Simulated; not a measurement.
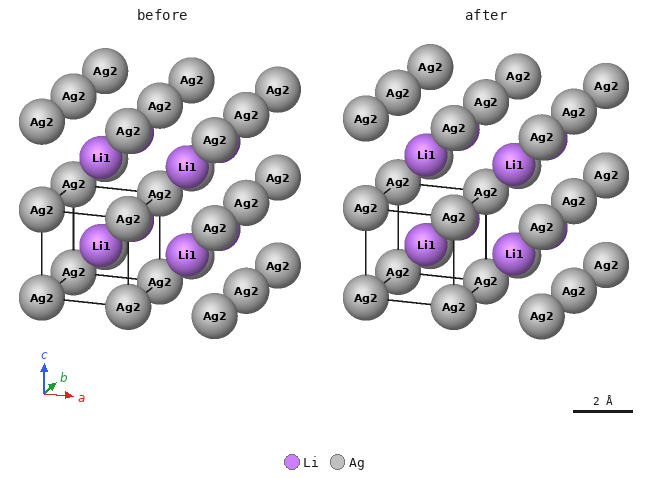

The structure of crystalline LiAg (set up in Pm-3m) before (left) and after (right) a relaxation, at one scale.

The picture is a spheres-only view of the cell of the calculation, repeated 2 × 2 × 2 with one cell outlined, seen from a free direction.

All numbers below come from DFT PBE, scalar-relativistic, plane waves, PAW. Settings: plane-wave cutoff 420 eV; k-point mesh 18 × 18 × 18; occupations gaussian; smearing width 0.1 eV; no spin polarisation; cell and atoms relaxed; force threshold 0.01 eV/Å; at most 80 steps.

Describe what moved and what it gained.

Answer. The atoms keep their places relative to the cell (all moves are under 0.005 Å). Cell: a = b = c 3.123 → 3.179 Å (+1.8 %). Volume +5.5 %. Some distances before and after: Li1–Ag2 2.704 → 2.753 Å. The space group stays Pm-3m (No. 221). Over 2 accepted moves (3 points after the start) the energy falls by 12.2 meV per cell of the calculation. All forces vanish by symmetry, so only the cell relaxes. Pressure: 2.50 GPa at the start and −0.02 GPa at the end. The SCF was repeated once at an unchanged geometry on a basis and grid sized afresh for the cell, which shifted the energy by 0.3 meV per cell of the calculation at most. The run took 9.3 s on 1 thread of AMD EPYC 9R45 96-Core Processor (Zen 5), on a shared host, peak memory 0.45 GiB.
